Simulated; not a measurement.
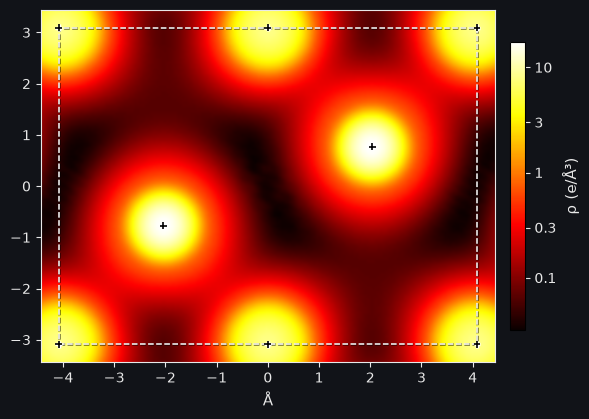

The valence pseudo-density on a plane through atoms (crosses mark nuclei in the plane).

These are results of DFT r2SCAN, scalar-relativistic, plane waves, PAW, not measurements.

Candidates:
A. Bi2Te, a = 8.17 Å, b = 8.17 Å, c = 6.18 Å, α = 90.00°, β = 90.00°, γ = 90.00°. Space group I4₁/amd; a structure from a database of computed crystals, not necessarily the ambient phase; changed on purpose from its base cell (volume × 0.97, shape and atoms relaxed).
B. Al3Cu, a = 2.83 Å, b = 2.83 Å, c = 7.75 Å, α = 90.00°, β = 90.00°, γ = 90.00°. Space group P4/mmm; a structure from a database of computed crystals, not necessarily the ambient phase; changed on purpose from its base cell (volume × 1.06, shape and atoms relaxed); computed pressure about −5 GPa in this cell; computed without spin polarisation.

> Which candidate gave the map?

Candidate A: Bi2Te on the (100) plane of the conventional cell, which holds Bi and Te. Bi–Te (3.09 Å): ρ at the midpoint is about 0.27 e/Å³.

Timing: of two timed runs behind this (r2SCAN fixed-volume relaxation; inputs of 4 to 6 atoms), the shorter needed 42 s of wall time and the longer 2.6 min, on one thread of AMD EPYC 9R45 (Zen 5). The hosts were shared, and the program was a development build.
